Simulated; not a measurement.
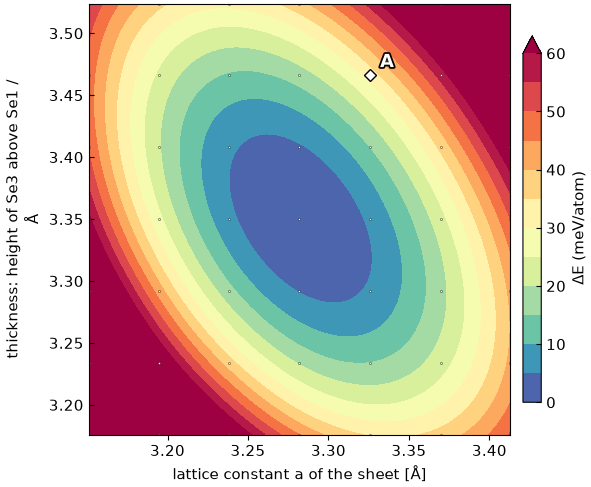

A two-dimensional sheet of MoSe₂ (3 atoms in the cell). 
- The lattice constant and the thickness of a sheet are varied, nothing relaxed.
- The first coordinate is: lattice constant a of the sheet (both vectors scaled alike); the second: thickness: height of Se3 above Se1, all heights scaled alike.
- The scan uses a 7 × 7 grid.
- Points are written as (first, second).
- Energies: meV/atom, counted from the lowest grid point.
- Method: DFT PBE+D3(BJ), scalar-relativistic, plane waves, PAW. Settings: cutoff 420 eV, k-mesh 9×9×1, gaussian smearing 0.02 eV, no spin polarisation.

The picture shows filled contours, dots at the grid points, one colour for all values above the top of the scale, the point A. Between grid points the surface is interpolated.

Question: Which way does the force act at A, and how strong is it?

Answer: A, at (3.326 Å, 3.466 Å), is not a stationary point. The computed force is 450 meV/atom for each Å towards smaller values of the first coordinate and 360 meV/atom for each Å towards smaller values of the second coordinate.

PAW datasets: the set soft_1.

Time and hardware: the run behind this (3 atoms in its input) needed 9.3 min of wall time on 2 threads of Arm Neoverse N1. Launch command: `dft run input.yaml --threads 2 --pin off --max-ram 6144MiB --backend cpu --events-out ev --progress --plain --runs-dir out`. The host was shared, and the program was a development build.
